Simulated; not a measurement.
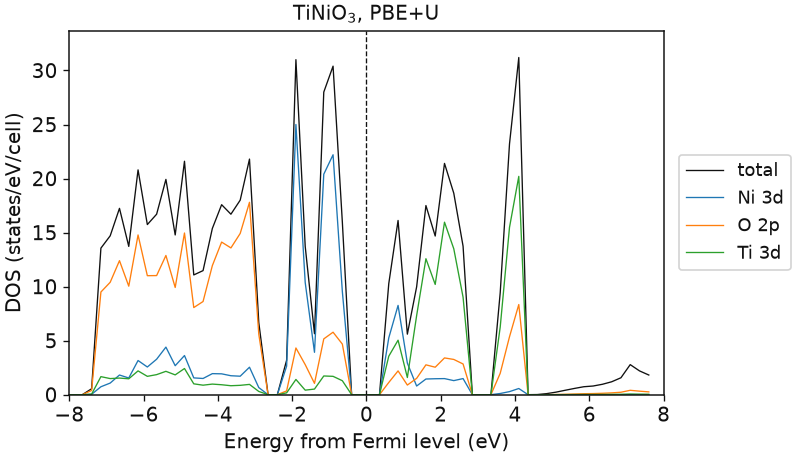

Simulated data, not a measurement (program: the program).

Density of states. Energies are counted from the Fermi level. The partial curves are projected on Löwdin-orthogonalised atomic shells.

This input was run:

```
crystal:
  lattice:
    - [8.45219141, 4.41212907, 0.0]
    - [6.14901279, 6.01705723, 4.10987357]
    - [8.45219141, 1.60492816, 4.10987357]
  atoms:
    - { symbol: Ni, position: [0.1765, 0.1765, 0.1765] }
    - { symbol: Ni, position: [0.6765, 0.6765, 0.6765] }
    - { symbol: Ni, position: [0.3235, 0.3235, 0.3235] }
    - { symbol: Ni, position: [0.8235, 0.8235, 0.8235] }
    - { symbol: Ti, position: [0.071, 0.071, 0.071] }
    - { symbol: Ti, position: [0.571, 0.571, 0.571] }
    - { symbol: Ti, position: [0.429, 0.429, 0.429] }
    - { symbol: Ti, position: [0.929, 0.929, 0.929] }
    - { symbol: O, position: [0.125, 0.82, 0.43] }
    - { symbol: O, position: [0.625, 0.32, 0.93] }
    - { symbol: O, position: [0.43, 0.125, 0.82] }
    - { symbol: O, position: [0.93, 0.625, 0.32] }
    - { symbol: O, position: [0.32, 0.93, 0.625] }
    - { symbol: O, position: [0.82, 0.43, 0.125] }
    - { symbol: O, position: [0.375, 0.68, 0.07] }
    - { symbol: O, position: [0.875, 0.18, 0.57] }
    - { symbol: O, position: [0.07, 0.375, 0.68] }
    - { symbol: O, position: [0.57, 0.875, 0.18] }
    - { symbol: O, position: [0.18, 0.57, 0.875] }
    - { symbol: O, position: [0.68, 0.07, 0.375] }
  symmetry: { detect: false, time_reversal: true }
kpoints:
  mp_grid: { grid: [4, 4, 4], shift: [0.0, 0.0, 0.0] }
magnetization:
  spin_polarized: true
scf:
  occupations: { method: fermi_dirac }
  lower_state_search: "off"
  max_iter: 200
hamiltonian:
  pseudopotentials: { kind: paw }
  xc: pbe
  hubbard:
    projectors: all-electron-ortho-atomic
    sites: [{ species: Ti, l: d, u_eff: 1.92 }]
basis:
  ecutwfc: 420
  fft_grid_basis: typed
output:
  forces: true
  stress: true
  eigenvalues: true
  bader: true
  populations: true
  elf: true
  write_potential: true
  volumetric_format: npy
  dos:
    e_range: [-12, 8]
    de: 0.05
    projected: { site_lists: { Ni: [Ni], O: [O], Ti: [Ti] } }
checkpoint:
  read: saved_state
```

Where is the centre of the Ni 3d band?

Answer. Over the range shown, the centre of the Ni 3d weight lies 1.8 eV below the Fermi level, and about 85 % of the shell is filled.

Gaps of Fe, Co and Ni magnets come out somewhat low on these PAW datasets. The run kept no symmetry, so the electronic state (orbital or magnetic order) can be less symmetric than the lattice. The atoms aren't at rest in this cell (largest force 1.3 eV/Å), so the relaxed material can differ. The cell is at 8 GPa in this functional.

The run behind this (20 atoms in its input) needed 2.5 min of wall time on 4 threads (processor not recorded). The program was a development build.
